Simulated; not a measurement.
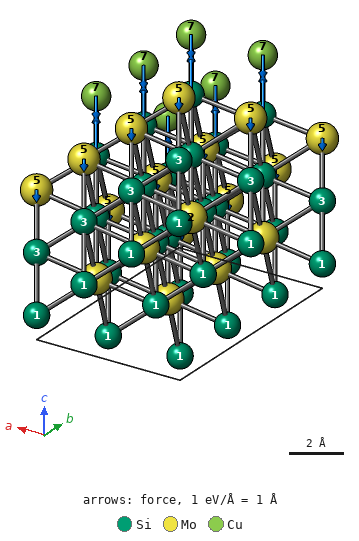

Starting geometry of a slab of composition CuSi4Mo2 (cut from the I4/mmm phase) with the computed forces as blue arrows. The picture is a ball-and-stick view of the 2 × 3 repeat of the cell, outlined in the plane, without the vacuum, seen from a free direction.

Case: Cu put at a top Si site. The slab is the (0 0 1) face of Si2Mo with Cu on it. 3 atoms are held fixed.

Computed with an electronic-structure code, DFT PBEsol, scalar-relativistic, plane waves, PAW.

Input file:
```yaml
crystal:
  lattice:
    - [3.19007017, 0.0, 0.0]
    - [0.0, 3.19007017, 0.0]
    - [0.0, 0.0, 25.4908154018]
  atoms:
    - { symbol: Si, position: [0.0, 0.0, 0.3334534367] }
    - { symbol: Mo, position: [0.5, 0.5, 0.38406232] }
    - { symbol: Si, position: [0.0, 0.0, 0.4346712031] }
    - { symbol: Si, position: [0.5, 0.5, 0.4840219182] }
    - { symbol: Mo, position: [0.0, 0.0, 0.5352171648] }
    - { symbol: Si, position: [0.5, 0.5, 0.5820857042] }
    - { symbol: Cu, position: [0.5, 0.5, 0.6778064554] }
basis:
  ecutwfc: 420
kpoints:
  mp_grid: { grid: [9, 9, 1] }
hamiltonian:
  xc: pbesol
scf:
  occupations: { method: gaussian, width: 0.1 }
output:
  forces: true
  eigenvalues: true
  write_density: true
  write_potential: true
  elf: true
  volumetric_format: npy
relax:
  adjacent_minimum: "off"
  f_tol: 0.03
  max_steps: 70
  constraints: [{ sites: [0, 1, 2] }]
efield:
  axis: 3
  dipole_correction: true
  ramp_width: 0.04
```

Command:
```bash
dft run input.yaml --threads 1 --pin off --max-ram 2560MiB --backend cpu --events-out ev --progress --plain --runs-dir out
```

**What follows when this structure is relaxed?**

It isn't relaxed: the largest force vector, on Si6, is 1.66 eV/Å. The final displacements follow the starting forces only in part (cosine between the two patterns 0.83). The largest move is that of Cu7, 0.15 Å along the normal (−c). Largest moves by element: Cu 0.15 Å, Si 0.08 Å, Mo 0.01 Å. The cell stays as it was. Near-neighbour distances that change, for instance: Si6–Cu7 2.440 → 2.215 Å, Si4–Si6 2.500 → 2.559 Å, Mo5–Si6 2.553 → 2.595 Å, Mo2–Si4 2.548 → 2.566 Å. Among the angles between lasting bonds that change: Mo5–Si6–Mo5 124.2° → 120.7°. Over 3 accepted moves (4 points after the start) the energy falls by 0.165 eV per cell of the calculation. The largest force component left free by the constraints goes from 1.7 to 0.024 eV/Å. 1 step only repeated the SCF at the same geometry.

Limits of the set-up: the periodic images lie only 3.2 Å apart, so the values are limited by the cell's size.

Run time: the PBEsol relaxation behind this (7 atoms in its input) needed 37 s of wall time on one thread of Intel Xeon Platinum 8559C (Emerald Rapids), with a peak memory of 0.57 GiB. The host was shared with other jobs. The program was a development build.
